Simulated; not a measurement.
# Two runs on InP

System: InP (F-43m, 2 atoms in the cell).
Method of run 1: DFT, PBE, PAW with the program's default frozen-core files, fully relativistic files with spin-orbit coupling.

The structure derives from an entry of the Crystallography Open Database. Text and figures count atoms from 1; the logs count them from 0 in places.

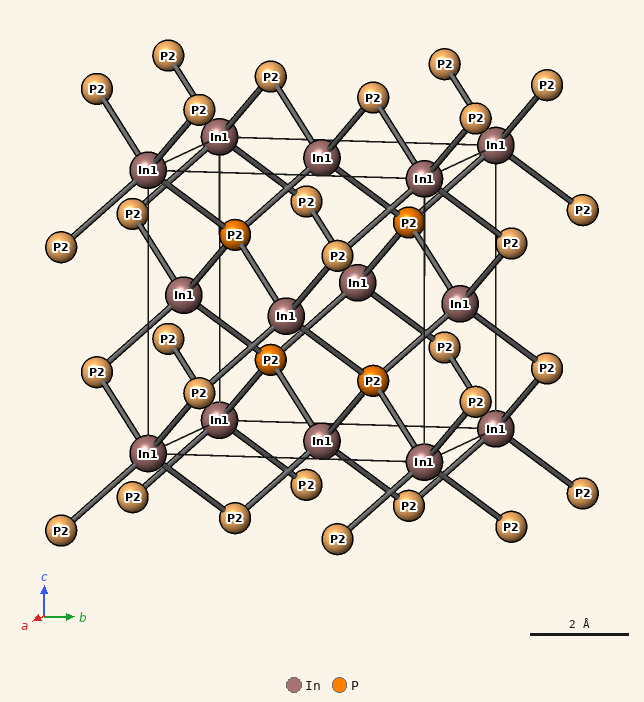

The structure (ball-and-stick view of the cell 4 times as large as that of the calculation, set on its symmetry axes, seen slightly off an axis; neighbours outside the cell are drawn fainter; atoms are numbered from 1 in the order of the input). An atom can appear more than once, as a periodic image. Near neighbours in the periodic cell (some may lie outside the picture): In has 4 P at 2.54 Å; P has 4 In at 2.54 Å.

### Input file, run 1
```yaml
crystal:
  lattice:
    - [0.0, 2.9305, 2.9305]
    - [2.9305, 0.0, 2.9305]
    - [2.9305, 2.9305, 0.0]
  atoms:
    - { symbol: In, position: [0.0, 0.0, 0.0] }
    - { symbol: P, position: [0.75, 0.75, 0.75] }
kpoints:
  mp_grid: { grid: [11, 11, 11] }
  band_path:
    path:
      - [0.0, 0.0, 0.0]
      - [-0.5, -0.5, 0.0]
      - [-0.375, -0.375, 0.25]
      - [-0.375, 0.0, 0.375]
      - [0.0, 0.0, 0.0]
      - [0.0, 0.0, 0.5]
      - [-0.5, -0.25, 0.25]
      - [-0.5, -0.5, 0.0]
    npoints: 5
scf:
  occupations: { method: fermi_dirac, width: 0.03 }
hamiltonian:
  xc: pbe
  pseudopotentials: { kind: paw_fr }
output:
  forces: true
  stress: true
  eigenvalues: true
  efg: { contact_densities: true }
magnetization:
  noncollinear: true
  spin_orbit: true
```

Launched with:
```bash
dft run input.yaml --threads 1 --pin off --max-ram 2048MiB --backend cpu --events-out ev --progress --plain --runs-dir out
```

Hardware: 1 thread of Arm Neoverse V1, 24 GiB of memory available, shared host.

### Output, shortened to warnings, some set-up lines, iterations and results (run 1)
```
Basis set: ecut = 420 eV, 941 PW (Γ), exchange–correlation on 60×60×60 points (8 copies of the dense FFT grid, shifted against one another)
Symmetry: 24 space group operations + 24 with time reversal
k-points: 56 of 1331 (time reversal used)
Initial density: superposition of atomic densities (chi_scale 0.1, normalization cell, long waves kept (reshape's long-wave potential 0.00 eV rms))
[...]
SCF iter   1: F=—  HF=-6356.133125 eV  |F-HF|=—  |Δ(HF+E_count)|=         —  Δρ=3.50e-2  dr2=8.74e-1  dr2_m=0.00e0 (ungated)  ethr=3.10e-3  |M|=0.00e0 ∫|m|=0.00e0 μB  …
SCF iter   2: F=—  HF=-6355.931786 eV  |F-HF|=—  |Δ(HF+E_count)|=   2.01e-1  Δρ=2.09e-2  dr2=1.92e-1  dr2_m=0.00e0 (ungated)  ethr=3.10e-3  |M|=0.00e0 ∫|m|=0.00e0 μB  …
SCF iter   3: F=—  HF=-6355.908112 eV  |F-HF|=—  |Δ(HF+E_count)|=   2.37e-2  Δρ=7.82e-3  dr2=1.90e-2  dr2_m=0.00e0 (ungated)  ethr=1.07e-3  |M|=0.00e0 ∫|m|=0.00e0 μB  …
SCF iter   4: F=—  HF=-6355.909179 eV  |F-HF|=—  |Δ(HF+E_count)|=   1.07e-3  Δρ=7.02e-4  dr2=1.24e-4  dr2_m=0.00e0 (ungated)  ethr=1.06e-4  |M|=0.00e0 ∫|m|=0.00e0 μB  …
SCF iter   5: F=—  HF=-6355.909274 eV  |F-HF|=—  |Δ(HF+E_count)|=   9.48e-5  Δρ=2.13e-4  dr2=1.16e-5  dr2_m=0.00e0 (ungated)  ethr=6.89e-7  |M|=0.00e0 ∫|m|=0.00e0 μB  …
SCF iter   6: F=—  HF=-6355.909284 eV  |F-HF|=—  |Δ(HF+E_count)|=   9.92e-6  Δρ=2.26e-5  dr2=5.35e-7  dr2_m=0.00e0 (ungated)  ethr=6.44e-8  |M|=0.00e0 ∫|m|=0.00e0 μB  …
SCF iter   7: F=-6355.909284 eV  HF=-6355.909284 eV  |F-HF|=7.47e-9  |Δ(HF+E_count)|=   1.54e-8  Δρ=2.59e-6  dr2=3.19e-9  dr2_m=0.00e0 (ungated)  ethr=5.56e-10  |M|=0.00e0 …
SCF 1 converged in 7 iterations: F = -6355.909284 eV  dr2 = 3.19e-9
NSCF: frozen V_eff on 36 k-points
SCF converged after 7 iterations
Magnetization: |M| = 0.0000 μB,  M = (+0.0000, +0.0000, +0.0000) μB
Absolute magnetization: 0.0000 μB (∫|m|)
  site 0: m = (+0.0000, +0.0000, +0.0000) μB, |m| = 0.0000 μB  (R = 1.05 Å)
  site 1: m = (+0.0000, +0.0000, +0.0000) μB, |m| = 0.0000 μB  (R = 1.05 Å)
Free energy (F): -6355.909284 eV
Harris-Foulkes:  -6355.909284 eV  (|F-HF|=7.47e-9)
Internal energy: -6355.909284 eV  (E = F + TS)
E sigma→0 (E₀):  -6355.909284 eV
Entropy (-TS):   -0.000000 eV (-0.000 meV/atom)
Fermi energy:    7.381045 eV
--- Per-component energies (eV) ---
  E_band       = -52.028219
  E_kinetic    = 313.825994
  E_local      = -1397.975810  (includes V_loc(G=0)·N_el)
  E_nonlocal   = 401.536444
  E_hartree    = 551.521091
  E_xc         = -276.778999
  E_vxc        = -160.043518  (∫ρ·V_xc dr)
  E_paw        = -4727.329748  (= ΣΔE_a)
  E_vpaw       = -312.413848  (= ΣTr[D̂ρ^β])
  E_aug_tail   = 0.000030  (compensation charges beyond the density's cutoff)
  E_ewald      = -1220.708286
  E_smearing   = -0.000000  (= −TS)
  E_closure    = -0.000000  (closes the sum)
  Σ components = -6355.909284   (vs F -6355.909284, Δ=0.00e0)
--- Forces (eV/Å), atoms counted from 1 ---
  atom   1  In    -0.00000000     0.00000000     0.00000000
  atom   2  P      0.00000000    -0.00000000     0.00000000
  max |Σ_I F_I| component: 1.39e-17 eV/Å
--- Stress (GPa, compression-positive) ---
        3.269439      -0.000000      -0.000000
       -0.000000       3.269439       0.000000
       -0.000000       0.000000       3.269439
  P = ⅓ Tr σ = 3.2694 GPa (32.694 kbar)
--- PAW observables at the nuclei: V_zz in 10²¹ V/m², potentials from the cell's mean, atoms counted from 1 ---
  atom   1  In V_zz =    -0.000000   η = 0.0000   by run symmetry: forbidden
            electrostatic potential = -7942.225197 V   contact ρ = 1135865.623050 e/Å³
  atom   2  P  V_zz =    -0.000000   η = 0.0000   by run symmetry: forbidden
            electrostatic potential = -1495.260757 V   contact ρ = 16021.406158 e/Å³
```

The input of run 2 differs as follows (lines with − go, lines with + come):
```diff
+  mixing: { preconditioner: kerker_dos }
+  dispersion: d4
+basis:
+  xc_grid: 4
```

How does run 2 compare with run 1?

The total energies belong to different models, so their difference says nothing on which is more stable or more accurate. The pressure goes from 3.27 to 0.99 GPa. The number of SCF iterations is the same.

### Output, shortened to warnings, some set-up lines, iterations and results (run 2)
```
Basis set: ecut = 420 eV, 941 PW (Γ), exchange–correlation on 120×120×120 points (64 copies of the dense FFT grid, shifted against one another)
Symmetry: 24 space group operations + 24 with time reversal
k-points: 56 of 1331 (time reversal used)
Initial density: superposition of atomic densities (chi_scale 0.1, normalization cell, long waves kept (reshape's long-wave potential 0.00 eV rms))
[...]
SCF iter   1: F=—  HF=-6356.807585 eV  |F-HF|=—  |Δ(HF+E_count)|=         —  Δρ=3.50e-2  dr2=8.74e-1  dr2_m=0.00e0 (ungated)  ethr=3.10e-3  |M|=0.00e0 ∫|m|=0.00e0 μB  …
SCF iter   2: F=—  HF=-6356.606248 eV  |F-HF|=—  |Δ(HF+E_count)|=   2.01e-1  Δρ=2.09e-2  dr2=1.92e-1  dr2_m=0.00e0 (ungated)  ethr=3.10e-3  |M|=0.00e0 ∫|m|=0.00e0 μB  …
SCF iter   3: F=—  HF=-6356.582574 eV  |F-HF|=—  |Δ(HF+E_count)|=   2.37e-2  Δρ=7.82e-3  dr2=1.90e-2  dr2_m=0.00e0 (ungated)  ethr=1.07e-3  |M|=0.00e0 ∫|m|=0.00e0 μB  …
SCF iter   4: F=—  HF=-6356.583642 eV  |F-HF|=—  |Δ(HF+E_count)|=   1.07e-3  Δρ=7.02e-4  dr2=1.24e-4  dr2_m=0.00e0 (ungated)  ethr=1.06e-4  |M|=0.00e0 ∫|m|=0.00e0 μB  …
SCF iter   5: F=—  HF=-6356.583736 eV  |F-HF|=—  |Δ(HF+E_count)|=   9.47e-5  Δρ=2.13e-4  dr2=1.16e-5  dr2_m=0.00e0 (ungated)  ethr=6.89e-7  |M|=0.00e0 ∫|m|=0.00e0 μB  …
SCF iter   6: F=—  HF=-6356.583744 eV  |F-HF|=—  |Δ(HF+E_count)|=   7.94e-6  Δρ=2.26e-5  dr2=5.35e-7  dr2_m=0.00e0 (ungated)  ethr=6.44e-8  |M|=0.00e0 ∫|m|=0.00e0 μB  …
SCF iter   7: F=-6356.583744 eV  HF=-6356.583744 eV  |F-HF|=7.48e-9  |Δ(HF+E_count)|=   1.53e-8  Δρ=2.59e-6  dr2=3.19e-9  dr2_m=0.00e0 (ungated)  ethr=5.56e-10  |M|=0.00e0 …
SCF 1 converged in 7 iterations: F = -6356.583744 eV  dr2 = 3.19e-9
NSCF: frozen V_eff on 36 k-points
SCF converged after 7 iterations
Magnetization: |M| = 0.0000 μB,  M = (+0.0000, +0.0000, +0.0000) μB
Absolute magnetization: 0.0000 μB (∫|m|)
  site 0: m = (+0.0000, +0.0000, +0.0000) μB, |m| = 0.0000 μB  (R = 1.05 Å)
  site 1: m = (+0.0000, +0.0000, +0.0000) μB, |m| = 0.0000 μB  (R = 1.05 Å)
Free energy (F): -6356.583744 eV
Harris-Foulkes:  -6356.583744 eV  (|F-HF|=7.48e-9)
Internal energy: -6356.583744 eV  (E = F + TS)
E sigma→0 (E₀):  -6356.583744 eV
Entropy (-TS):   -0.000000 eV (-0.000 meV/atom)
Fermi energy:    7.381045 eV
--- Per-component energies (eV) ---
  E_band       = -52.028219
  E_kinetic    = 313.825994
  E_local      = -1397.975810  (includes V_loc(G=0)·N_el)
  E_nonlocal   = 401.536444
  E_hartree    = 551.521091
  E_xc         = -276.778999
  E_vxc        = -160.043517  (∫ρ·V_xc dr)
  E_paw        = -4727.329748  (= ΣΔE_a)
  E_vpaw       = -312.413848  (= ΣTr[D̂ρ^β])
  E_aug_tail   = 0.000030  (compensation charges beyond the density's cutoff)
  E_ewald      = -1220.708286
  E_disp       = -0.674460  (pairwise vdW)
  E_smearing   = -0.000000  (= −TS)
  E_closure    = -0.000000  (closes the sum)
  Σ components = -6356.583744   (vs F -6356.583744, Δ=0.00e0)
--- Forces (eV/Å), atoms counted from 1 ---
  atom   1  In    -0.00000000     0.00000000     0.00000000
  atom   2  P      0.00000000     0.00000000     0.00000000
  max |Σ_I F_I| component: 6.01e-17 eV/Å
--- Stress (GPa, compression-positive) ---
        0.986291       0.000000       0.000000
       -0.000000       0.986291       0.000000
       -0.000000       0.000000       0.986291
  P = ⅓ Tr σ = 0.9863 GPa (9.863 kbar)
--- PAW observables at the nuclei: V_zz in 10²¹ V/m², potentials from the cell's mean, atoms counted from 1 ---
  atom   1  In V_zz =    +0.000000   η = 0.0000   by run symmetry: forbidden
            electrostatic potential = -7942.225197 V   contact ρ = 1135865.623049 e/Å³
  atom   2  P  V_zz =    -0.000000   η = 0.0000   by run symmetry: forbidden
            electrostatic potential = -1495.260757 V   contact ρ = 16021.406159 e/Å³
```

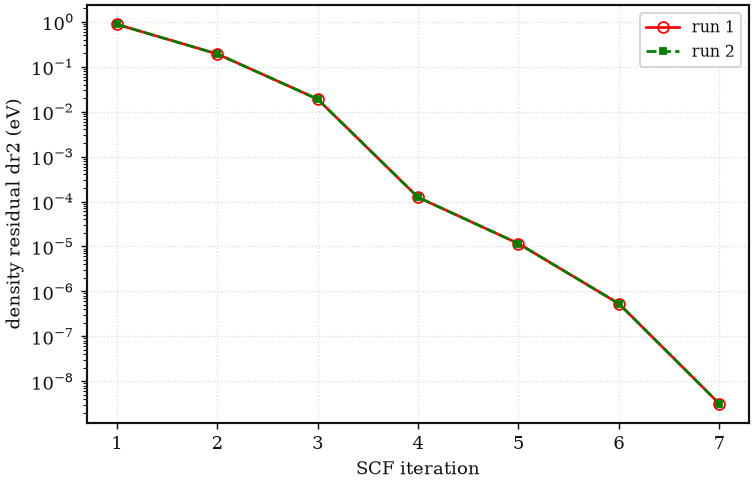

Convergence of the two runs: density residual dr2 against the SCF iteration. Run 1 takes 7 iterations in all, and run 2 takes 7.

### The two runs side by side

| quantity | run 1 | run 2 |
| --- | --- | --- |
| outcome | converged | converged |
| free energy per atom (eV) | −3177.9546 | −3178.2919 |
| net moment of the cell (μB) | 0.00 | 0.00 |
| absolute moment of the cell (μB) | 0.00 | 0.00 |
| pressure (GPa) | 3.27 | 0.99 |
| largest force (eV/Å) | 0.000 | 0.000 |
| SCF iterations | 7 | 7 |
| irreducible k-points | 56 | 56 |
| plane waves at Γ | 941 | 941 |
| wall time (shared host) | 34 s | 35 s |
